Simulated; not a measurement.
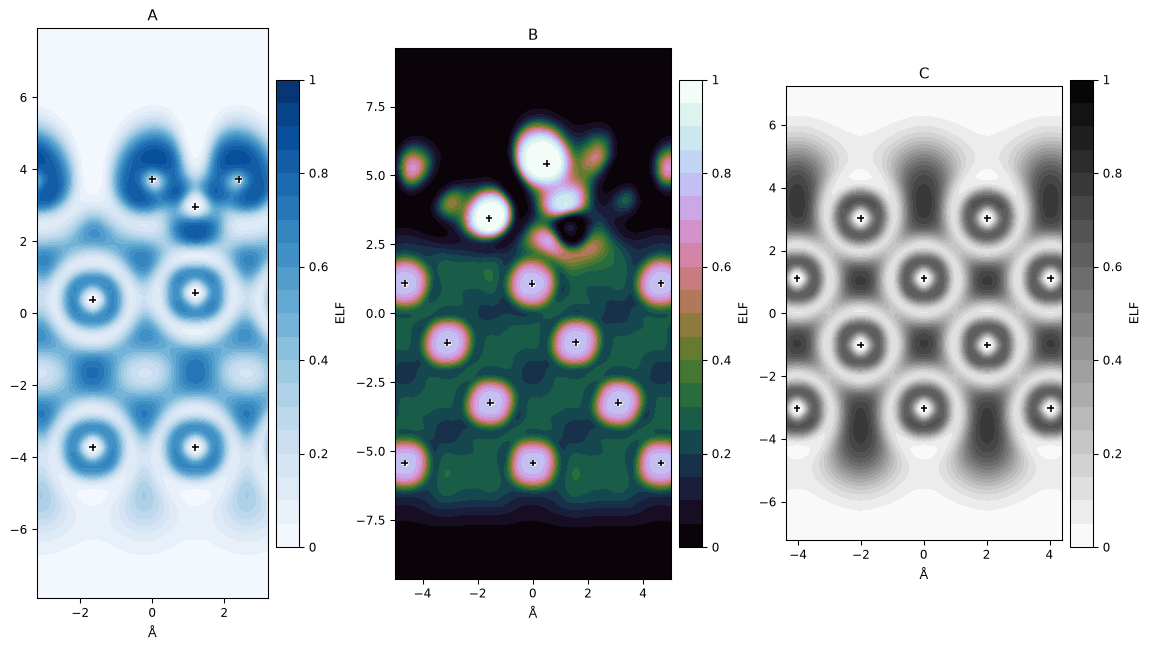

The ELF of 3 systems, each on a plane through atoms (crosses mark nuclei in the plane).

These are results of DFT PBE+D3(BJ), scalar-relativistic, plane waves, PAW, not measurements.

System 1: AlH6Rh16C2 (slab), the (110) plane of the calculation cell, a cut from vacuum to vacuum. Relaxed with some atoms or directions held in place (force components of up to 0.3 eV/Å remain); computed without spin polarisation.

```yaml
crystal:
  lattice:
    - [5.36480, 0.00000, 0.00000]
    - [-2.68240, 4.64605, 0.00000]
    - [0.00000, 0.00000, 27.62143]
  atoms:
    - { symbol: Rh, position: [0.33333, 0.16667, 0.30773] }
    - { symbol: Rh, position: [0.33333, 0.66667, 0.30773] }
    - { symbol: Rh, position: [0.83333, 0.16667, 0.30773] }
    - { symbol: Rh, position: [0.83333, 0.66667, 0.30773] }
    - { symbol: Rh, position: [0.66667, 0.33333, 0.38702] }
    - { symbol: Rh, position: [0.66667, 0.83333, 0.38702] }
    - { symbol: Rh, position: [0.16667, 0.33333, 0.38702] }
    - { symbol: Rh, position: [0.16667, 0.83333, 0.38702] }
    - { symbol: Rh, position: [0.99775, 0.49857, 0.46602] }
    - { symbol: Rh, position: [0.99775, 0.99920, 0.46602] }
    - { symbol: Rh, position: [0.50414, 0.50207, 0.46402] }
    - { symbol: Rh, position: [0.50042, 0.00022, 0.46615] }
    - { symbol: Rh, position: [0.33323, 0.65839, 0.54351] }
    - { symbol: Rh, position: [0.33322, 0.17490, 0.54351] }
    - { symbol: Rh, position: [0.83330, 0.66668, 0.54387] }
    - { symbol: Rh, position: [0.83944, 0.16974, 0.55361] }
    - { symbol: Al, position: [0.43640, 0.96828, 0.61400] }
    - { symbol: C, position: [0.91325, 0.20668, 0.63056] }
    - { symbol: H, position: [0.85200, 0.34376, 0.65115] }
    - { symbol: H, position: [0.85237, 0.00837, 0.65112] }
    - { symbol: H, position: [0.14927, 0.32493, 0.62933] }
    - { symbol: C, position: [0.30250, 0.90144, 0.68167] }
    - { symbol: H, position: [0.06679, 0.78318, 0.68397] }
    - { symbol: H, position: [0.38223, 0.77598, 0.70102] }
    - { symbol: H, position: [0.38143, 0.10677, 0.70094] }
```

System 2: Ti16CO2 (slab), the (100) plane of the calculation cell, a cut from vacuum to vacuum. Relaxed with some atoms or directions held in place (force components of up to 0.6 eV/Å remain); computed without spin polarisation.

System 3: Ti (slab), the (11̄0) plane of the calculation cell, a cut from vacuum to vacuum. Relaxed with some atoms or directions held in place (force components of up to 0.5 eV/Å remain); computed without spin polarisation.

```cif
data_structure
_symmetry_space_group_name_H-M 'P 1'
_symmetry_Int_Tables_number 1
_cell_length_a 5.7103
_cell_length_b 5.7103
_cell_length_c 22.0567
_cell_angle_alpha 90.000
_cell_angle_beta 90.000
_cell_angle_gamma 90.000
_cell_volume 719.21
loop_
_atom_site_label
_atom_site_type_symbol
_atom_site_fract_x
_atom_site_fract_y
_atom_site_fract_z
_atom_site_occupancy
Ti1 Ti 0.25000 0.25000 0.36270 1
Ti2 Ti 0.25000 0.75000 0.36270 1
Ti3 Ti 0.75000 0.25000 0.36270 1
Ti4 Ti 0.75000 0.75000 0.36270 1
Ti5 Ti 0.50000 0.50000 0.45423 1
Ti6 Ti 0.50000 0.00000 0.45423 1
Ti7 Ti 0.00000 0.50000 0.45423 1
Ti8 Ti 0.00000 0.00000 0.45423 1
Ti9 Ti 0.75000 0.75000 0.55049 1
Ti10 Ti 0.75000 0.25000 0.55049 1
Ti11 Ti 0.25000 0.75000 0.55049 1
Ti12 Ti 0.25000 0.25000 0.55049 1
Ti13 Ti 0.00000 0.00000 0.63706 1
Ti14 Ti 0.00000 0.50000 0.63706 1
Ti15 Ti 0.50000 0.00000 0.63706 1
Ti16 Ti 0.50000 0.50000 0.63706 1
```

> Match each panel to its system.

Panel A is system 2, Ti16CO2: the plane holds Ti, O and C. C–O (1.42 Å): the ELF peaks at about 0.80 between the atoms. Panel B is system 1, AlH6Rh16C2: the plane holds Rh and H. Panel C is system 3, Ti: the plane holds Ti. Ti–Ti (2.78 Å): the ELF is about 0.25 at the midpoint: no localised pair shows between them.

Run times: 3 timed runs behind this (PBE+D3(BJ) relaxation; inputs of 16 to 25 atoms) took 59 s to 12 min of wall time each, on 4 threads of various AMD EPYC and Intel Xeon processors. Launch command: `dft run input.yaml --threads 4 --pin off --max-ram 10240MiB --backend cpu --events-out ev --progress --plain --runs-dir out`. The hosts were shared, and the program was a development build.
